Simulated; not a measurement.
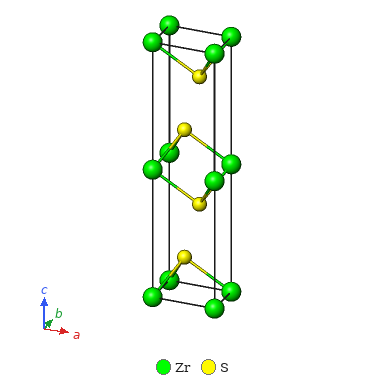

System: ZrS₂, space group P-3m1 (No. 164). The picture shows the cell.

Starting cell:
```yaml
crystal:
  lattice:
    - [3.63502, 0.00000, 0.00000]
    - [-1.81751, 3.14802, 0.00000]
    - [0.00000, 0.00000, 11.44549]
  atoms:
    - { symbol: Zr, position: [0.00000, 0.00000, 0.00000] }
    - { symbol: Zr, position: [0.00000, 0.00000, 0.50000] }
    - { symbol: S, position: [0.33333, 0.66667, 0.12762] }
    - { symbol: S, position: [0.33333, 0.66667, 0.62762] }
    - { symbol: S, position: [0.66667, 0.33333, 0.37238] }
    - { symbol: S, position: [0.66667, 0.33333, 0.87238] }
```

Displacement pattern for amplitude 1 (x, y, z for each atom, in the order of the cell):
```csv
atom,x,y,z
Zr1,1.00,0.00,0.00
Zr2,-1.00,0.00,0.00
S3,0.94,0.00,0.00
S4,-0.94,0.00,0.00
S5,-0.94,0.00,0.00
S6,0.94,0.00,0.00
```

Computed with an electronic-structure code: a normal mode of the cell frozen into a crystal at growing amplitude, by plane-wave density functional theory with PAW datasets, free energies less that of the undisturbed cell, pressure positive in compression; scalar-relativistic. Level: PBE with D3(BJ), no spin polarisation.

```
       setting                   value
   wave cutoff                  420 eV
        k mesh                 12×12×4
   occupations                Gaussian
smearing width                 0.05 eV
       k shift  (0, 0, 0) (mesh steps)
         start                 relaxed
```

The points at mode amplitude −0.3, −0.1, 0.2 and 0.4 follow from computed ones by symmetry.

Predict the energy change, force along the mode and pressure against mode amplitude. The mode amplitude takes the values −0.40, −0.30, −0.20, −0.10, 0.00, 0.05, 0.10, 0.15, 0.20, 0.25, 0.30, 0.35, 0.40 Å.

The energy rises on both sides of the starting structure, which is therefore a minimum along this path. The energy change is 81.6 meV/cell at mode amplitude −0.40 Å and 81.6 meV/cell at 0.40 Å; the lowest computed point is at mode amplitude 0.00 Å (0.0 meV/cell). The force along the mode falls from 0.3564 eV/Å at mode amplitude −0.40 Å to −0.3564 eV/Å at 0.40 Å, and changes sign near 0.00 Å. The pressure goes from 0.253 GPa at mode amplitude −0.40 Å to 0.253 GPa at 0.40 Å, not monotonically, with a low of −0.034 GPa at 0.00 Å, and changes sign near −0.12 Å and 0.13 Å. The harmonic force constant k (E = k x²/2 near the start) is 1.15 eV/Å².

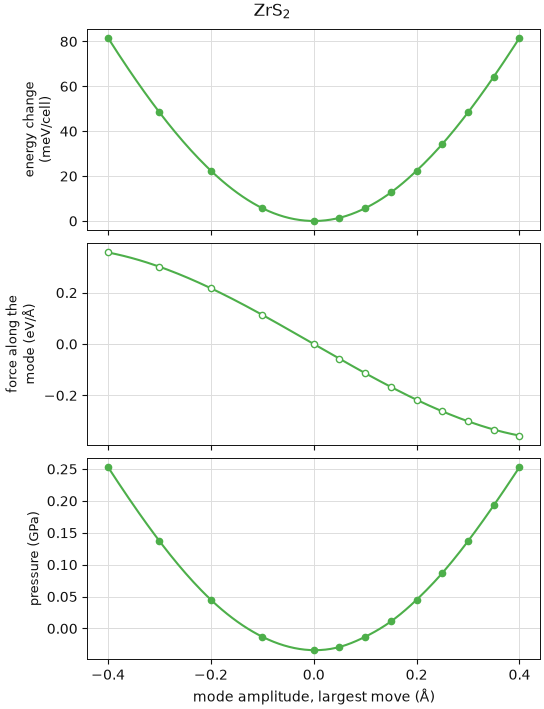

Run times: 9 of the runs behind this (PBE+D3(BJ) single point; inputs of 6 atoms) took 8.1 to 21 s of wall time each (median 16 s), on 2 threads of AMD EPYC 7R43 (Zen 3). Launch command: `dft run input.yaml --threads 2 --pin off --max-ram 5120MiB --backend cpu --events-out ev --progress --plain --runs-dir out`. The hosts were shared, and the program was a development build.
